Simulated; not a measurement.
System: FeSb, space group P6_3/mmc (No. 194).

The given structure:
```yaml
crystal:
  lattice:
    - [4.06000, 0.00000, 0.00000]
    - [-2.03000, 3.51606, 0.00000]
    - [0.00000, 0.00000, 5.13000]
  atoms:
    - { symbol: Fe, position: [0.00000, 0.00000, 0.00000] }
    - { symbol: Fe, position: [0.00000, 0.00000, 0.50000] }
    - { symbol: Sb, position: [0.33333, 0.66667, 0.25000] }
    - { symbol: Sb, position: [0.66667, 0.33333, 0.75000] }
```

How it was computed, with an electronic-structure code: several magnetic starts of one crystal ranked at fixed atoms, signs over the magnetic atoms (u up, d down); plane-wave DFT of a periodic cell. Level: r2SCAN.

cell charge 0 e; exact exchange fraction 0; potentials PAW default; wave cutoff 500 eV; k mesh 12x12x8; occupation rule Gaussian; occupation width 0.1 eV.

Describe the result: the energy above the lowest of each magnetic start. The cases: non-magnetic; ferromagnetic.

Among these starts the lowest is ferromagnetic; non-magnetic is 259 meV/atom higher. The largest site moment, in μB, is 0.0 for non-magnetic and 2.5 for ferromagnetic. The final order is non-magnetic for non-magnetic and ferromagnetic for ferromagnetic.

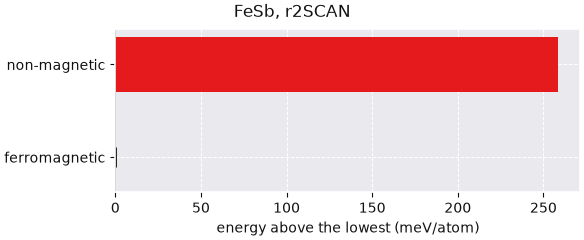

Keep in mind: not tested for a lower state; the state may not be the lowest.

Run times: of two timed runs behind this (r2SCAN single point; inputs of 4 atoms), the shorter took 36 s of wall time and the longer 2.3 min, on one thread of Arm Neoverse V2. Launch command: `dft run input.yaml --threads 1 --pin off --max-ram 2560MiB --backend cpu --events-out ev --progress --plain --runs-dir out`. The hosts were shared with other jobs. The program was a development build.
